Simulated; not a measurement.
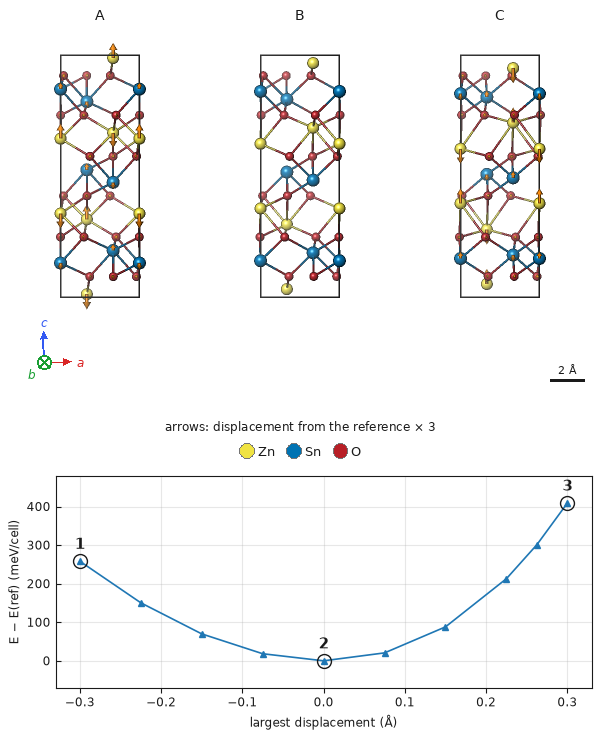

A crystal of ZnSnO₃ (R-3): a normal mode at the zone centre is frozen in with the cell fixed, the amplitude being the largest displacement of an atom. The frames are shuffled; the numbered points of the plot belong to them. Style: ball-and-stick. Shown: the conventional cell (3 times the calculation's cell), repeated 1 × 1 × 1 with one cell outlined, along the b axis. Orange arrows: displacements from the reference. Lengths and directions refer to the drawn axes.

These are results of an electronic-structure code, DFT PBE, scalar-relativistic, plane waves, PAW, not measurements. Settings: plane-wave cutoff 420 eV; k-point mesh 6 × 6 × 6; occupations gaussian; smearing width 0.05 eV; no spin polarisation. Energies (free energies at the smearing named) are counted from the relaxed crystal.

> Match the frames to the points.

Point 1 is frame C (the amplitude −0.30 Å, 258 meV/cell); 2 is frame B (the amplitude 0.00 Å, 0 meV/cell); 3 is frame A (the amplitude 0.30 Å, 409 meV/cell). The harmonic wavenumber of the mode is 102 cm⁻¹, a stable vibration. The lowest computed point lies at the amplitude 0.00 Å (0 meV/cell). The well is lopsided: at ±0.3000 Å the energy is 1.6 times higher on the positive side. The distortion keeps the space group R-3.

Wall time of the runs, where recorded: PBE single point (9 runs, 10 atoms), 7.7 to 11 s each; PBE phonon run, 5.5 min. They ran on 2 threads of Intel Xeon at 2.7 GHz. Launch command: `dft run input.yaml --threads 2 --pin off --max-ram 5120MiB --backend cpu --events-out ev --progress --plain --runs-dir out`. This isn't a like-for-like benchmark. The hosts were shared, so the times are rough. The program was a development build.
